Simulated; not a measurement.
# Two runs on Al2ZnS4

System: Al2ZnS4 (R3m, 7 atoms in the cell).
Method of run A: DFT PBE+D3(BJ), scalar-relativistic, plane waves, PAW, no spin polarisation.

The structure derives from a Materials Project entry. Text and figures count atoms from 1; the logs count them from 0 in places.

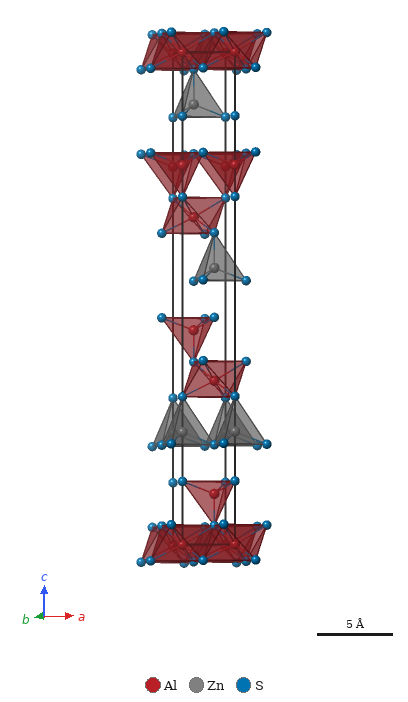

The input geometry (polyhedral view of the cell 3 times as large as that of the calculation, set on its symmetry axes, seen at an oblique angle; polyhedra are completed across the faces of the cell).

## Input, run A
```yaml
crystal:
  lattice:
    - [1.8735236432, 1.0816793797, 11.0075759117]
    - [-1.8735236432, 1.0816793797, 11.0075759117]
    - [0.0, -2.1633587595, 11.0075759117]
  atoms:
    - { symbol: Al, position: [0.0006658976, 0.0006658976, 0.0006658976] }
    - { symbol: Al, position: [0.2302331321, 0.2302331321, 0.2302331321] }
    - { symbol: Zn, position: [0.7715950993, 0.7715950993, 0.7715950993] }
    - { symbol: S, position: [0.1304486886, 0.1304486886, 0.1304486886] }
    - { symbol: S, position: [0.8719505341, 0.8719505341, 0.8719505341] }
    - { symbol: S, position: [0.7001316514, 0.7001316514, 0.7001316514] }
    - { symbol: S, position: [0.2945565834, 0.2945565834, 0.2945565834] }
basis:
  ecutwfc: 520.0
kpoints:
  mp_grid: { grid: [12, 12, 12] }
hamiltonian:
  xc: pbe
  dispersion: d3bj
scf:
  occupations: { method: gaussian, width: 0.03 }
output:
  forces: true
  stress: true
  eigenvalues: true
```

Launched with:
```bash
dft run input.yaml --threads 4 --pin off --max-ram 8192MiB --backend cpu --events-out ev --progress --plain --runs-dir out
```

Hardware: 4 threads of Intel Xeon (Sapphire Rapids), 16 GiB of memory available, shared host.

## Output, shortened to warnings, some set-up lines, iterations and results (run A)
```
Basis set: ecut = 520 eV, 3557 PW (Γ), FFT grids on a1−a3, a2−a3, a3, exchange–correlation on 60×60×180 points (8 copies of the dense FFT grid, shifted against one another)
Symmetry: 6 space group operations
k-points: 189 of 1728 (time reversal used)
Initial density: superposition of atomic densities (neutral atoms: chi_scale 0, normalization atom), corrected by the library's trained network
[...]
SCF iter   1: F=—  HF=-8010.480418 eV  |F-HF|=—  |Δ(HF+E_count)|=         —  Δρ=1.78e-3  dr2=2.53e-2  ethr=1.77e-3  ⟨swp⟩=7.3  Hψ=28094  notcnv=0  defer=17
SCF iter   2: F=—  HF=-8010.475710 eV  |F-HF|=—  |Δ(HF+E_count)|=   4.71e-3  Δρ=1.01e-3  dr2=5.10e-3  ethr=6.02e-5  ⟨swp⟩=1.9  Hψ=7774  notcnv=0  defer=319
SCF iter   3: F=—  HF=-8010.474620 eV  |F-HF|=—  |Δ(HF+E_count)|=   1.09e-3  Δρ=3.40e-4  dr2=5.55e-4  ethr=1.21e-5  ⟨swp⟩=2.4  Hψ=8098  notcnv=0  defer=144
SCF iter   4: F=—  HF=-8010.474532 eV  |F-HF|=—  |Δ(HF+E_count)|=   8.79e-5  Δρ=1.74e-4  dr2=3.76e-5  ethr=1.32e-6  ⟨swp⟩=2.8  Hψ=8173  notcnv=0  defer=144
SCF iter   5: F=—  HF=-8010.474428 eV  |F-HF|=—  |Δ(HF+E_count)|=   1.04e-4  Δρ=1.51e-4  dr2=1.89e-5  ethr=8.96e-8  ⟨swp⟩=2.0  Hψ=8129  notcnv=0  defer=155
SCF iter   6: F=—  HF=-8010.474418 eV  |F-HF|=—  |Δ(HF+E_count)|=   1.07e-5  Δρ=3.90e-5  dr2=1.99e-6  ethr=4.49e-8  ⟨swp⟩=2.0  Hψ=8036  notcnv=0  defer=155
SCF iter   7: F=—  HF=-8010.474418 eV  |F-HF|=—  |Δ(HF+E_count)|=   1.04e-7  Δρ=8.30e-6  dr2=1.31e-7  ethr=4.75e-9  ⟨swp⟩=2.0  Hψ=7896  notcnv=0  defer=155
SCF iter   8: F=-8010.474418 eV  HF=-8010.474418 eV  |F-HF|=3.43e-9  |Δ(HF+E_count)|=   1.76e-7  Δρ=2.23e-6  dr2=1.13e-8  ethr=2.38e-10  ⟨swp⟩=7.7  Hψ=21026  notcnv=0
SCF 1 converged in 8 iterations: F = -8010.474418 eV  dr2 = 1.13e-8
SCF converged after 8 iterations
Free energy (F): -8010.474418 eV
Harris-Foulkes:  -8010.474418 eV  (|F-HF|=3.43e-9)
Internal energy: -8010.474418 eV  (E = F + TS)
E sigma→0 (E₀):  -8010.474418 eV
Fermi energy:    6.994036 eV
--- Per-component energies (eV) ---
  E_band       = 22.836579
  E_kinetic    = 609.705049
  E_local      = -3041.986873  (includes V_loc(G=0)·N_el)
  E_nonlocal   = 747.376743
  E_hartree    = 1297.251189
  E_xc         = -607.432244
  E_vxc        = -462.823577  (∫ρ·V_xc dr)
  E_paw        = -5163.681438  (= ΣΔE_a)
  E_vpaw       = -423.935188  (= ΣTr[D̂ρ^β])
  E_aug_tail   = 0.000017  (compensation charges beyond the density's cutoff)
  E_ewald      = -1849.536734
  E_disp       = -2.170127  (pairwise vdW)
  E_smearing   = -0.000000  (= −TS)
  E_closure    = -0.000000  (closes the sum)
  Σ components = -8010.474418   (vs F -8010.474418, Δ=0.00e0)
--- Forces (eV/Å), atoms counted from 1 ---
  atom   1  Al     0.00000000    -0.00000000     0.01621702
  atom   2  Al     0.00000000     0.00000000    -2.19626548
  atom   3  Zn    -0.00000000    -0.00000000     0.81482436
  atom   4  S      0.00000000     0.00000000    -0.70532303
  atom   5  S     -0.00000000    -0.00000000     0.54079476
  atom   6  S      0.00000000    -0.00000000     0.03045729
  atom   7  S     -0.00000000    -0.00000000     1.49925615
  max |Σ_I F_I| component: 3.89e-5 eV/Å
--- Stress (GPa, compression-positive) ---
       -4.648970       0.000000      -0.000000
        0.000000      -4.648970      -0.000000
       -0.000000      -0.000000       7.007652
  P = ⅓ Tr σ = -0.7634 GPa (-7.634 kbar)
```

The input of run B differs as follows (lines with − go, lines with + come):
```diff
-    - [1.8735236432, 1.0816793797, 11.0075759117]
-    - [-1.8735236432, 1.0816793797, 11.0075759117]
-    - [0.0, -2.1633587595, 11.0075759117]
+    - [1.8344779327, 1.0591363283, 11.4811412912]
+    - [-1.8344779327, 1.0591363283, 11.4811412912]
+    - [0.0, -2.1182726566, 11.4811412912]
```

Predict how the results change.

With the same functional and potentials, run B lies 36.5 meV per atom lower. The gap on the mesh goes from 0.23 to 0.12 eV. The pressure goes from −0.76 to −0.94 GPa. The largest force goes from 2.196 to 0.680 eV/Å. The number of SCF iterations is the same. The plane waves at Γ go from 3557 to 3601.

## Output, shortened to warnings, some set-up lines, iterations and results (run B)
```
Basis set: ecut = 520 eV, 3601 PW (Γ), FFT grids on a1−a3, a2−a3, a3, exchange–correlation on 60×60×180 points (8 copies of the dense FFT grid, shifted against one another)
Symmetry: 6 space group operations
k-points: 189 of 1728 (time reversal used)
Initial density: superposition of atomic densities (neutral atoms: chi_scale 0, normalization atom), corrected by the library's trained network
[...]
SCF iter   1: F=—  HF=-8010.738397 eV  |F-HF|=—  |Δ(HF+E_count)|=         —  Δρ=2.03e-3  dr2=3.36e-2  ethr=1.77e-3  ⟨swp⟩=7.6  Hψ=28435  notcnv=0  defer=13
SCF iter   2: F=—  HF=-8010.731993 eV  |F-HF|=—  |Δ(HF+E_count)|=   6.40e-3  Δρ=1.10e-3  dr2=7.30e-3  ethr=8.01e-5  ⟨swp⟩=2.0  Hψ=7482  notcnv=0  defer=387
SCF iter   3: F=—  HF=-8010.730183 eV  |F-HF|=—  |Δ(HF+E_count)|=   1.81e-3  Δρ=4.32e-4  dr2=8.43e-4  ethr=1.74e-5  ⟨swp⟩=2.8  Hψ=8857  notcnv=0  defer=204
SCF iter   4: F=—  HF=-8010.730059 eV  |F-HF|=—  |Δ(HF+E_count)|=   1.25e-4  Δρ=4.14e-4  dr2=1.54e-4  ethr=2.01e-6  ⟨swp⟩=2.0  Hψ=7829  notcnv=0  defer=204
SCF iter   5: F=—  HF=-8010.730006 eV  |F-HF|=—  |Δ(HF+E_count)|=   5.27e-5  Δρ=1.17e-4  dr2=2.02e-5  ethr=3.67e-7  ⟨swp⟩=2.0  Hψ=7846  notcnv=0  defer=204
SCF iter   6: F=—  HF=-8010.730022 eV  |F-HF|=—  |Δ(HF+E_count)|=   1.63e-5  Δρ=3.68e-5  dr2=2.95e-6  ethr=4.80e-8  ⟨swp⟩=2.0  Hψ=7981  notcnv=0  defer=222
SCF iter   7: F=—  HF=-8010.730024 eV  |F-HF|=—  |Δ(HF+E_count)|=   1.83e-6  Δρ=1.21e-5  dr2=2.43e-7  ethr=7.03e-9  ⟨swp⟩=2.5  Hψ=8416  notcnv=0  defer=222
SCF iter   8: F=-8010.730024 eV  HF=-8010.730024 eV  |F-HF|=5.95e-9  |Δ(HF+E_count)|=   2.93e-7  Δρ=2.52e-6  dr2=1.20e-8  ethr=2.38e-10  ⟨swp⟩=9.3  Hψ=22792  notcnv=0
SCF 1 converged in 8 iterations: F = -8010.730024 eV  dr2 = 1.20e-8
SCF converged after 8 iterations
Free energy (F): -8010.730024 eV
Harris-Foulkes:  -8010.730024 eV  (|F-HF|=5.95e-9)
Internal energy: -8010.730021 eV  (E = F + TS)
E sigma→0 (E₀):  -8010.730023 eV
Entropy (-TS):   -0.000003 eV (-0.000 meV/atom)
Fermi energy:    7.155122 eV
--- Per-component energies (eV) ---
  E_band       = 22.837567
  E_kinetic    = 609.613135
  E_local      = -3097.632616  (includes V_loc(G=0)·N_el)
  E_nonlocal   = 747.360461
  E_hartree    = 1325.132152
  E_xc         = -607.456294
  E_vxc        = -462.849099  (∫ρ·V_xc dr)
  E_paw        = -5163.676484  (= ΣΔE_a)
  E_vpaw       = -423.917206  (= ΣTr[D̂ρ^β])
  E_aug_tail   = 0.000023  (compensation charges beyond the density's cutoff)
  E_ewald      = -1821.899955
  E_disp       = -2.170445  (pairwise vdW)
  E_smearing   = -0.000003  (= −TS)
  E_closure    = 0.000000  (closes the sum)
  Σ components = -8010.730024   (vs F -8010.730024, Δ=0.00e0)
--- Forces (eV/Å), atoms counted from 1 ---
  atom   1  Al     0.00000000     0.00000000    -0.07024165
  atom   2  Al     0.00000000     0.00000000    -0.57277776
  atom   3  Zn     0.00000000    -0.00000000     0.48922585
  atom   4  S      0.00000000     0.00000000    -0.68012687
  atom   5  S      0.00000000    -0.00000000     0.25447229
  atom   6  S      0.00000000    -0.00000000     0.18931841
  atom   7  S      0.00000000     0.00000000     0.39010583
  max |Σ_I F_I| component: 2.39e-5 eV/Å
--- Stress (GPa, compression-positive) ---
       -1.918558       0.000000       0.000000
        0.000000      -1.918558      -0.000000
        0.000000      -0.000000       1.029643
  P = ⅓ Tr σ = -0.9358 GPa (-9.358 kbar)
```

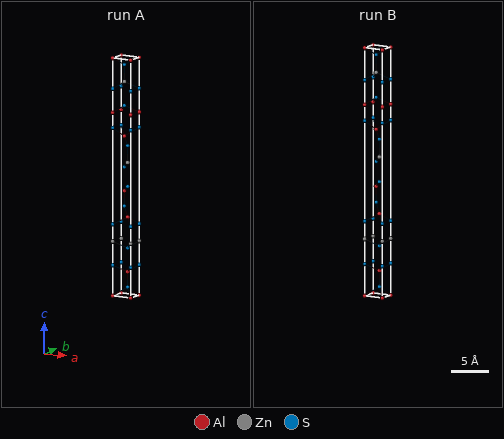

The two input geometries at one scale (ball-and-stick view of the cell 3 times as large as that of the calculation, set on its symmetry axes, seen slightly off an axis). No atom moves by more than 0.005 Å relative to the cell. The drawn cell changes at constant volume: a = b 3.747 → 3.669 Å (−2.1 %), c 33.023 → 34.443 Å (+4.3 %). Among the contacts that change: S–Zn 2.360 → 2.461 Å, Al–S 2.124 → 2.216 Å, Al–S 2.315 → 2.286 Å, S–Zn 2.322 → 2.293 Å.

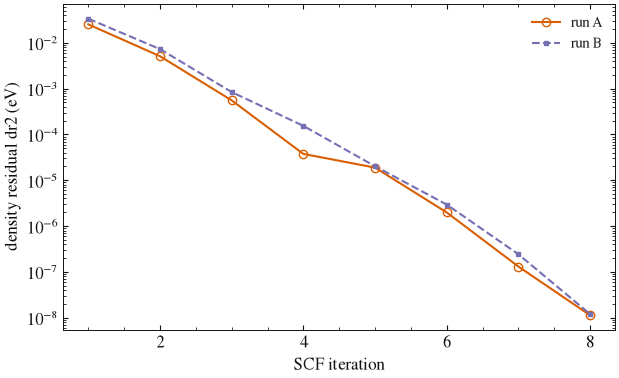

Convergence of the two runs: density residual dr2 against the SCF iteration. Run A takes 8 iterations in all, and run B takes 8.

## The two runs side by side

```tsv
quantity	run A	run B
outcome	converged	converged
free energy per atom (eV)	−1144.3535	−1144.3900
gap on the mesh (eV)	0.23	0.12
pressure (GPa)	−0.76	−0.94
largest force (eV/Å)	2.196	0.680
SCF iterations	8	8
irreducible k-points	189	189
plane waves at Γ	3557	3601
wall time (shared host)	11 s	11 s
```
